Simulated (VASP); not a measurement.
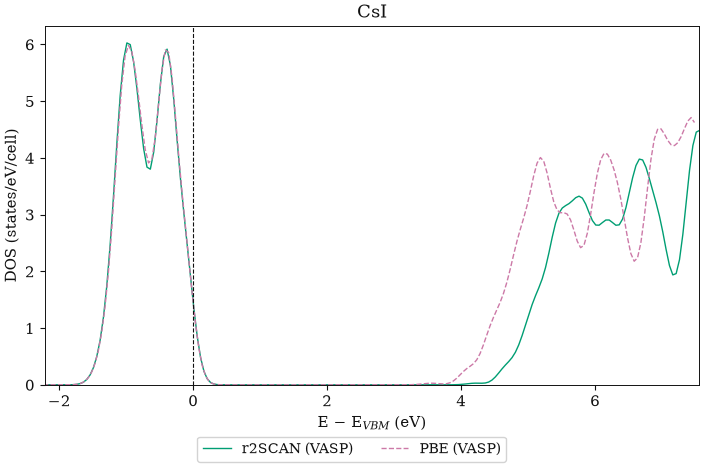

Total densities of states of CsI, space group P4/mmm (No. 123), 2 atoms in the cell, uniaxial (y) strain +4.9%, by two methods on the same cell. The curves are built from the levels of the k mesh with Gaussians 0.3 eV wide, which also blur the band edges. Each is counted from its own valence-band top.

> How do the methods compare?

r2SCAN (VASP) gives a gap of 4.21 eV and PBE (VASP) gives a gap of 3.55 eV.

Settings. r2SCAN (VASP): DFT, r2SCAN, plane waves, PAW, 6×6×6 k mesh, 520 eV cutoff (VASP). PBE (VASP): DFT, PBE, plane waves, PAW, 6×6×6 k mesh, 520 eV cutoff (VASP).

Spin-orbit coupling is left out, which matters for I.

Wall times with 2 atoms in the input: PBE single point, 53 s; r2SCAN single point, 2.6 min. They ran on one MPI rank of Intel Xeon Platinum 8488C. Each time covers all that its run computed. The hosts were shared, so the times are rough.
